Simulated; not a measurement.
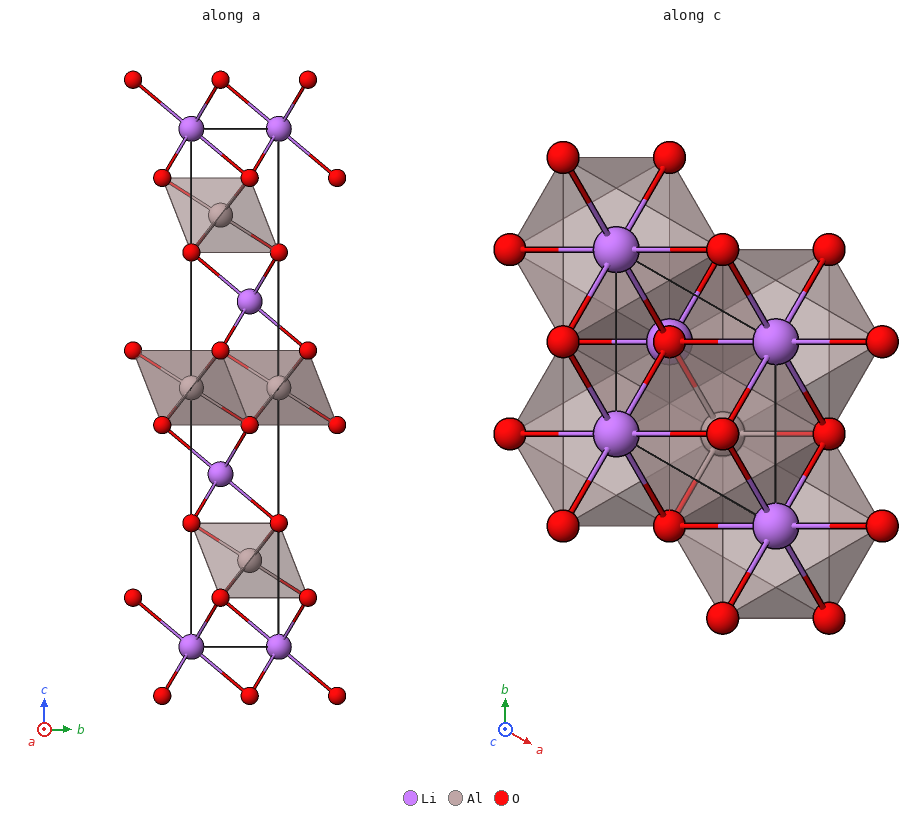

Polyhedral drawing of the structure, looking along the a axis and along the c axis. Atoms at the boundary of the conventional unit cell (the box) are drawn once for each face, edge or corner they touch. A few atoms beyond the faces are included.

LiAlO2, space group R-3m (No. 166), a = 2.79 Å, b = 2.79 Å, c = 14.33 Å, α = 90.00°, β = 90.00°, γ = 120.00°.

Setup: unnamed code, DFT LDA, scalar-relativistic, plane waves, PAW; plane-wave cutoff 420 eV, k-points about 0.29 Å⁻¹ apart, Gaussian smearing of 0.05 eV, no spin polarisation.

Classify it as metallic or gapped, with the value.

Answer. An insulator at this level, with a gap of 6.47 eV on the k-mesh (the true edges may lie between mesh points, so the gap can be somewhat smaller).

Which way would the volume go on relaxing?

Answer. The computed pressure is -6.5 GPa (stretched: it would shrink). The stress isn't hydrostatic: its largest component is 9.1 GPa in size.

Provenance: a structure listed in the Materials Project. The cell was then strained or its atoms displaced on purpose. A calculation with the program used it as input.

At this level of theory the cell isn't at rest (stretched, at -6 GPa), so its distances can differ from those at equilibrium, the more so the softer the solid.

Cost: the LDA single point behind this (4 atoms in its input) took 2.2 s of wall time on one thread (processor not recorded). The program was a development build.
